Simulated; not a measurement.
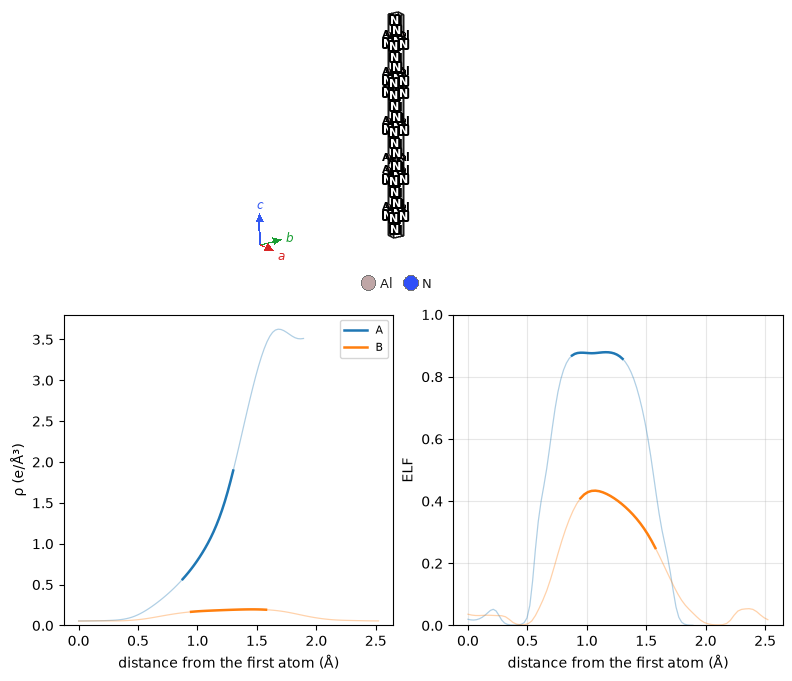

*AlN. Valence charge density (pseudo) and electron localisation function along straight lines between neighbouring atoms. Thin, pale parts lie inside the atomic spheres. The structure is drawn too.*

Space group R3m (the run itself found Cm); a cell that goes back to a database of computed crystals (as listed there, or changed since), not necessarily the ambient phase; not relaxed (largest force 2.0 eV/Å).

All numbers below come from an electronic-structure code, DFT r2SCAN, scalar-relativistic, plane waves, PAW.

Core electrons are frozen (PAW), and the valence fields are smoothed inside the atomic spheres.

> Which curve belongs to which contact (Al–Al and Al–N)? The first atom named is at distance zero.

Curve A: Al–N (1.89 Å): ρ at the midpoint is about 0.69 e/Å³; the ELF peaks at about 0.90 in the valence shell of N, 0.7 Å from its nucleus, and is about 0.90 at the midpoint. Curve B: Al–Al (2.52 Å): the density is about 0.19 e/Å³ at the midpoint; the ELF is about 0.40 at the midpoint.

Run time: the r2SCAN single point behind this (12 atoms in its input) needed 26 s on 2 threads of Intel Xeon Platinum 8259CL (Skylake/Cascade Lake), with a peak memory of 0.72 GiB. The host was shared, so the time is rough. The program was a development build.
